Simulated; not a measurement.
## Two runs on GdTiGe

System: GdTiGe (I4/mmm, 6 atoms in the cell).
Method of run A: DFT, PBE, dispersion d3bj, plane waves, PAW, Ueff = 6 eV on Gd f, spin-polarised.

The structure derives from an entry of the Crystallography Open Database. Text and figures count atoms from 1; the logs count them from 0 in places.

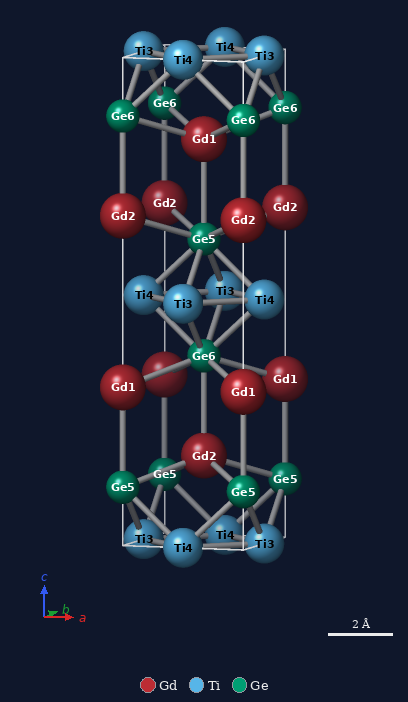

**Figure 1.** The structure (ball-and-stick view of the cell 2 times as large as that of the calculation, set on its symmetry axes, seen at an oblique angle; atoms are numbered from 1 in the order of the input). An atom can appear more than once, as a periodic image.

### The input, run A
```yaml
crystal:
  lattice:
    - [-2.024269612709, 2.024269612709, 7.789962282785]
    - [2.024269612709, -2.024269612709, 7.789962282785]
    - [2.024269612709, 2.024269612709, -7.789962282785]
  atoms:
    - { symbol: Gd, position: [0.3241732819978, 0.3241732819978, -8.644276700762e-35], spin: 7.0 }
    - { symbol: Gd, position: [0.6758267180022, 0.6758267180022, -1.108846253024e-34], spin: 7.0 }
    - { symbol: Ti, position: [0.5, 1.05468953593e-18, 0.5] }
    - { symbol: Ti, position: [1.05468953593e-18, 0.5, 0.5] }
    - { symbol: Ge, position: [0.1197438795226, 0.1197438795226, 5.258062210323e-35] }
    - { symbol: Ge, position: [0.8802561204774, 0.8802561204774, -7.075863318066e-35] }
basis:
  ecutwfc: 420
  ecutrho_ratio: 4
  xc_grid: 2
kpoints:
  mp_grid: { grid: [8, 8, 8] }
hamiltonian:
  xc: pbe
  hubbard: { sites: [{ species: Gd, l: f, u_eff: 6.0 }] }
  dispersion: d3bj
scf:
  occupations: { method: gaussian, width: 0.05 }
  eigensolver: { kind: davidson }
output:
  forces: true
  stress: true
magnetization:
  spin_polarized: true
```

Command:
```bash
dft run input.yaml --threads 8 --pin off --max-ram 12288MiB --backend cpu --events-out ev --progress --plain --runs-dir out
```

Hardware: 8 threads of Arm Neoverse V2, 24 GiB of memory available, shared host.

### Output, shortened to warnings, some set-up lines, iterations and results (run A)
```
Basis set: ecut = 420 eV, 2511 PW (Γ), FFT grids on a1+a3, a2+a3, a3, exchange–correlation on 60×60×120 points (8 copies of the dense FFT grid, shifted against one another)
Symmetry: 16 space group operations
k-points: 59 of 512
Initial density: superposition of atomic densities (chi_scale 0.1, normalization cell, long waves kept (reshape's long-wave potential 0.15 eV rms))
[...]
SCF iter   1: F=—  HF=-32259.776974 eV  |F-HF|=—  |Δ(HF+E_count)|=         —  Δρ=7.82e-2 (↑3.92e-2 ↓7.82e-2)  dr2=1.72e1  dr2_m=3.26e0  M=12.350 μB ∫|m|=16.109 μB  β_m=0.30  …
SCF iter   2: F=—  HF=-32259.202806 eV  |F-HF|=—  |Δ(HF+E_count)|=   5.74e-1  Δρ=4.25e-2 (↑3.44e-2 ↓4.25e-2)  dr2=1.38e0  dr2_m=1.46e0  M=12.564 μB ∫|m|=16.874 μB  β_m=0.47  …
SCF iter   3: F=—  HF=-32259.979361 eV  |F-HF|=—  |Δ(HF+E_count)|=   7.77e-1  Δρ=2.56e-2 (↑1.81e-2 ↓2.56e-2)  dr2=3.89e-1  dr2_m=4.81e-1  M=12.995 μB ∫|m|=17.010 μB  β_m=0.73 …
SCF iter   4: F=—  HF=-32260.401610 eV  |F-HF|=—  |Δ(HF+E_count)|=   4.22e-1  Δρ=3.56e-3 (↑3.29e-3 ↓3.56e-3)  dr2=5.53e-2  dr2_m=6.04e-3  M=13.473 μB ∫|m|=17.089 μB  β_m=0.63 …
SCF iter   5: F=—  HF=-32260.378053 eV  |F-HF|=—  |Δ(HF+E_count)|=   2.36e-2  Δρ=2.10e-3 (↑1.93e-3 ↓2.10e-3)  dr2=9.01e-3  dr2_m=3.61e-3  M=13.525 μB ∫|m|=17.075 μB  β_m=0.77 …
[... 21 lines ...]
SCF iter  19: F=—  HF=-32260.533468 eV  |F-HF|=—  |Δ(HF+E_count)|=   1.94e-5  Δρ=7.20e-5 (↑7.20e-5 ↓7.06e-5)  dr2=1.23e-5  dr2_m=2.28e-6  M=17.620 μB ∫|m|=17.860 μB  β_m=0.84 …
SCF iter  20: F=—  HF=-32260.533465 eV  |F-HF|=—  |Δ(HF+E_count)|=   3.11e-6  Δρ=5.56e-5 (↑5.56e-5 ↓5.26e-5)  dr2=4.32e-6  dr2_m=2.40e-6  M=17.621 μB ∫|m|=17.861 μB  β_m=0.90 …
SCF iter  21: F=—  HF=-32260.533468 eV  |F-HF|=—  |Δ(HF+E_count)|=   2.97e-6  Δρ=8.84e-6 (↑8.84e-6 ↓8.38e-6)  dr2=4.26e-7  dr2_m=1.68e-8  M=17.617 μB ∫|m|=17.856 μB  β_m=0.89 …
SCF iter  22: F=-32260.533468 eV  HF=-32260.533468 eV  |F-HF|=1.39e-8  |Δ(HF+E_count)|=   3.02e-8  Δρ=5.59e-6 (↑5.59e-6 ↓4.64e-6)  dr2=4.69e-8  dr2_m=2.30e-8  M=17.617 μB …
SCF 1 converged in 22 iterations: F = -32260.533468 eV  dr2 = 4.69e-8
  Residual-converged pass: ⟨swp⟩=3.9  Hψ=16496  notcnv=0  max |occ|·‖R‖ = 6.6e-6 eV (tolerance 6.7e-6 eV)  dr2=4.78e-8  dr2_m=2.30e-8  dr2_onsite=2.59e-8  max |Δocc| = 8.5e-9
SCF converged after 30 iterations (8 of them in the search for the orbital order of the open f shells)
Magnetization: 17.6173 μB (52.8086 up, 35.1914 down)
Absolute magnetization: 17.8522 μB (∫|ρ↑−ρ↓|, with the PAW one-centre terms)
Spin contamination: 0.0563 ħ² per cell (⟨S²⟩ above its minimum at these occupations)
Per-site moments (μB) at R_I (Å): [(7.297527164975011, 1.2346644327884797), (7.297527164975012, 1.2346644327884795), (0.7521602821858719, 1.1355468773051929), (0.752160282185872, 1.1355468773051929), (-0.05243624589155751, 1.1355468773051929), (-0.052436245891556967, 1.1355468773051929)]
Free energy (F): -32260.533468 eV
Harris-Foulkes:  -32260.533468 eV  (|F-HF|=1.39e-8)
Internal energy: -32260.528410 eV  (E = F + TS)
E sigma→0 (E₀):  -32260.530939 eV
Entropy (-TS):   -0.005058 eV (-0.843 meV/atom)
Fermi energy:    13.171438 eV
--- Per-component energies (eV) ---
  E_band       = -540.072666
  E_kinetic    = 1583.932485
  E_local      = -9942.810615  (includes V_loc(G=0)·N_el)
  E_nonlocal   = 1421.886811
  E_hartree    = 4248.186485
  E_xc         = -819.006513
  E_vxc        = -887.372983  (∫ρ·V_xc dr)
  E_hubbard    = 0.110445  (on-site DFT+U / exact-exchange correction)
  E_vhub       = -41.837164  (the Hubbard potential's part of the band-sum identity)
  E_paw        = -19029.487558  (= ΣΔE_a)
  E_vpaw       = -1170.254107  (= ΣTr[D̂ρ^β])
  E_aug_tail   = 0.000804  (compensation charges beyond the density's cutoff)
  E_ewald      = -9720.414632
  E_disp       = -2.926121  (pairwise vdW)
  E_smearing   = -0.005058  (= −TS)
  E_closure    = 0.000000  (closes the sum)
  Σ components = -32260.533468   (vs F -32260.533468, Δ=0.00e0)
--- Forces (eV/Å), atoms counted from 1 ---
  atom   1  Gd     0.00000000    -0.00000000     0.02516047
  atom   2  Gd     0.00000000    -0.00000000    -0.02516047
  atom   3  Ti     0.00000000     0.00000000    -0.00000000
  atom   4  Ti     0.00000000     0.00000000     0.00000000
  atom   5  Ge     0.00000000     0.00000000    -0.01712780
  atom   6  Ge     0.00000000     0.00000000     0.01712780
  max |Σ_I F_I| component: 1.04e-17 eV/Å
--- Stress (GPa, compression-positive) ---
       -2.366147      -0.000000      -0.000000
       -0.000000      -2.366147       0.000000
        0.000000      -0.000000      -2.242191
  P = ⅓ Tr σ = -2.3248 GPa (-23.248 kbar)
Occupation matrices written to [file]
```

For run B the input was changed thus:
```diff
-  ecutwfc: 420
+  ecutwfc: "44.1 Ry"
-  xc_grid: 2
-  dispersion: d3bj
-  eigensolver: { kind: davidson }
+  mixing: { preconditioner: kerker }
```

Predict how the results change.

The total energies belong to different models, so their difference says nothing on which is more stable or more accurate. The pressure goes from −2.32 to 1.46 GPa. The plane waves at Γ go from 2511 to 4267.

### Output, shortened to warnings, some set-up lines, iterations and results (run B)
```
Basis set: ecut = 600.0110667240353 eV, 4267 PW (Γ), FFT grids on a1+a3, a2+a3, a3, exchange–correlation on 72×72×144 points (8 copies of the dense FFT grid, shifted against one another)
Symmetry: 16 space group operations
k-points: 59 of 512
Initial density: superposition of atomic densities (chi_scale 0.1, normalization cell, long waves kept (reshape's long-wave potential 0.15 eV rms))
[...]
SCF iter   1: F=—  HF=-32256.912418 eV  |F-HF|=—  |Δ(HF+E_count)|=         —  Δρ=7.84e-2 (↑4.02e-2 ↓7.84e-2)  dr2=1.72e1  dr2_m=3.33e0  M=12.333 μB ∫|m|=16.101 μB  β_m=0.30  …
SCF iter   2: F=—  HF=-32256.338717 eV  |F-HF|=—  |Δ(HF+E_count)|=   5.74e-1  Δρ=4.17e-2 (↑3.45e-2 ↓4.17e-2)  dr2=1.25e0  dr2_m=1.43e0  M=12.567 μB ∫|m|=16.904 μB  β_m=0.45  …
SCF iter   3: F=—  HF=-32257.024471 eV  |F-HF|=—  |Δ(HF+E_count)|=   6.86e-1  Δρ=2.73e-2 (↑1.95e-2 ↓2.73e-2)  dr2=4.55e-1  dr2_m=5.51e-1  M=12.977 μB ∫|m|=16.989 μB  β_m=0.72 …
SCF iter   4: F=—  HF=-32257.480649 eV  |F-HF|=—  |Δ(HF+E_count)|=   4.56e-1  Δρ=4.50e-3 (↑4.50e-3 ↓4.16e-3)  dr2=1.22e-1  dr2_m=1.02e-2  M=13.488 μB ∫|m|=17.085 μB  β_m=0.63 …
SCF iter   5: F=—  HF=-32257.460815 eV  |F-HF|=—  |Δ(HF+E_count)|=   1.98e-2  Δρ=1.89e-3 (↑1.89e-3 ↓1.83e-3)  dr2=1.39e-2  dr2_m=2.89e-3  M=13.529 μB ∫|m|=17.066 μB  β_m=0.72 …
[... 23 lines ...]
SCF iter  21: F=—  HF=-32257.615100 eV  |F-HF|=—  |Δ(HF+E_count)|=   2.43e-6  Δρ=5.09e-5 (↑2.39e-5 ↓5.09e-5)  dr2=9.74e-6  dr2_m=1.16e-6  M=17.622 μB ∫|m|=17.862 μB  β_m=0.87 …
SCF iter  22: F=—  HF=-32257.615102 eV  |F-HF|=—  |Δ(HF+E_count)|=   1.49e-6  Δρ=1.79e-5 (↑1.25e-5 ↓1.79e-5)  dr2=1.93e-6  dr2_m=1.55e-7  M=17.619 μB ∫|m|=17.858 μB  β_m=0.93 …
SCF iter  23: F=—  HF=-32257.615102 eV  |F-HF|=—  |Δ(HF+E_count)|=   6.77e-7  Δρ=3.95e-6 (↑2.68e-6 ↓3.95e-6)  dr2=1.13e-7  dr2_m=4.78e-9  M=17.618 μB ∫|m|=17.858 μB  β_m=0.97 …
SCF iter  24: F=-32257.615102 eV  HF=-32257.615102 eV  |F-HF|=6.88e-8  |Δ(HF+E_count)|=   1.62e-8  Δρ=2.61e-6 (↑2.61e-6 ↓2.21e-6)  dr2=6.39e-8  dr2_m=5.95e-10  M=17.618 μB …
SCF 1 converged in 24 iterations: F = -32257.615102 eV  dr2 = 6.39e-8
SCF converged after 32 iterations (8 of them in the search for the orbital order of the open f shells)
Magnetization: 17.6180 μB (52.8090 up, 35.1910 down)
Absolute magnetization: 17.8532 μB (∫|ρ↑−ρ↓|, with the PAW one-centre terms)
Spin contamination: 0.0563 ħ² per cell (⟨S²⟩ above its minimum at these occupations)
Per-site moments (μB) at R_I (Å): [(7.297407431444531, 1.2346644327884797), (7.297407431444533, 1.2346644327884795), (0.7524285683950763, 1.1355468773051929), (0.7524285683950755, 1.1355468773051929), (-0.05246421310408073, 1.1355468773051929), (-0.05246421310408035, 1.1355468773051929)]
Free energy (F): -32257.615102 eV
Harris-Foulkes:  -32257.615102 eV  (|F-HF|=6.88e-8)
Internal energy: -32257.610047 eV  (E = F + TS)
E sigma→0 (E₀):  -32257.612575 eV
Entropy (-TS):   -0.005055 eV (-0.843 meV/atom)
Fermi energy:    13.170945 eV
--- Per-component energies (eV) ---
  E_band       = -540.216276
  E_kinetic    = 1583.859984
  E_local      = -9943.124122  (includes V_loc(G=0)·N_el)
  E_nonlocal   = 1422.356993
  E_hartree    = 4248.450614
  E_xc         = -818.982405
  E_vxc        = -887.341562  (∫ρ·V_xc dr)
  E_hubbard    = 0.110462  (on-site DFT+U / exact-exchange correction)
  E_vhub       = -41.837077  (the Hubbard potential's part of the band-sum identity)
  E_paw        = -19029.867136  (= ΣΔE_a)
  E_vpaw       = -1171.026341  (= ΣTr[D̂ρ^β])
  E_aug_tail   = 0.000194  (compensation charges beyond the density's cutoff)
  E_ewald      = -9720.414632
  E_smearing   = -0.005055  (= −TS)
  E_closure    = 0.000000  (closes the sum)
  Σ components = -32257.615102   (vs F -32257.615102, Δ=0.00e0)
--- Forces (eV/Å), atoms counted from 1 ---
  atom   1  Gd    -0.00000000     0.00000000     0.01349870
  atom   2  Gd     0.00000000     0.00000000    -0.01349870
  atom   3  Ti     0.00000000     0.00000000     0.00000000
  atom   4  Ti     0.00000000     0.00000000    -0.00000000
  atom   5  Ge     0.00000000     0.00000000    -0.00224273
  atom   6  Ge     0.00000000     0.00000000     0.00224273
  max |Σ_I F_I| component: 1.26e-17 eV/Å
--- Stress (GPa, compression-positive) ---
        1.428989       0.000000       0.000000
        0.000000       1.428989      -0.000000
        0.000000      -0.000000       1.508906
  P = ⅓ Tr σ = 1.4556 GPa (14.556 kbar)
Occupation matrices written to [file]
```

### The two runs side by side

| quantity | run A | run B |
| --- | --- | --- |
| outcome | converged | converged |
| free energy per atom (eV) | −5376.7556 | −5376.2692 |
| energy per atom, smearing taken to zero (eV) | −5376.7552 | −5376.2688 |
| net moment of the cell (μB) | 17.62 | 17.62 |
| absolute moment of the cell (μB) | 17.85 | 17.85 |
| pressure (GPa) | −2.32 | 1.46 |
| largest force (eV/Å) | 0.025 | 0.013 |
| irreducible k-points | 59 | 59 |
| plane waves at Γ | 2511 | 4267 |
| wall time (shared host) | 48 s | 53 s |

For both runs: DFT+U on an f shell has many self-consistent states, and spin–orbit coupling is left out here.
